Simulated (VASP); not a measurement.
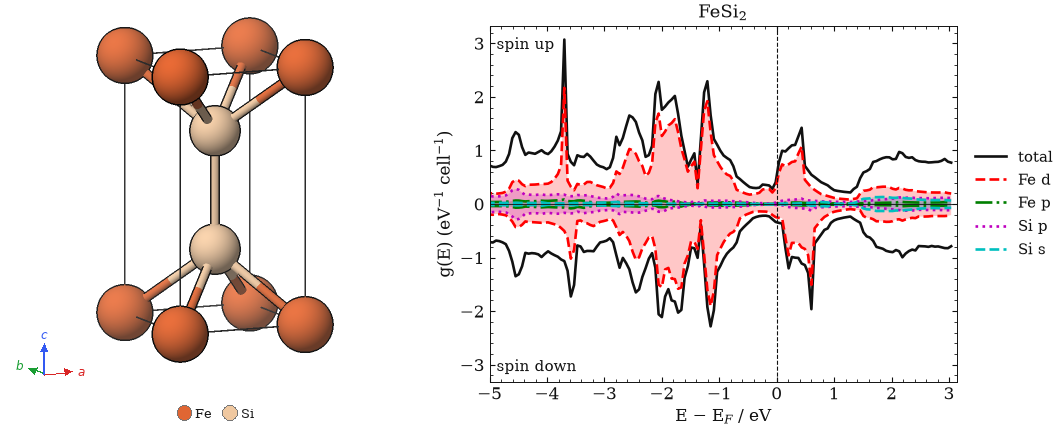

Density of states, beside the structure. Energies are counted from the Fermi level. The partial curves are projected inside the PAW spheres; the rest of the total lies in parts that aren't drawn and between the spheres. Spin-down states are drawn negative.

The material is FeSi2, space group P4/mmm (No. 123), 3 atoms in the cell; a = 2.684 Å, c = 5.128 Å (tetragonal axes).

Method: PBEsol, VASP PAW PBE potentials, release 64 (Fe, Si), collinear spin, ferromagnetic start that ends with little or no moment, no spin-orbit coupling, 10×10×5 k mesh in the self-consistent step, 520 eV cutoff, Gaussian smearing of 0.02 eV (VASP 6.6.1).

Question: What is the density of states at the Fermi level?

Answer: It is a metal. The density of states is about 0.92 per eV and cell at the Fermi level (mean within 0.1 eV) and changes fast nearby: within 0.3 eV it runs from 0.53 to 2.2 per eV and cell.

The density of states was taken on a 15×15×8 mesh with the tetrahedron method. The PAW data sets were made with another functional.

The VASP run behind this (3 atoms in its input) needed 68 s of wall time on one MPI rank of Intel Xeon 6975P-C (Granite Rapids). Command: `mpirun -np 1 vasp_std > vasp.out`. The host was shared, so the time is rough.
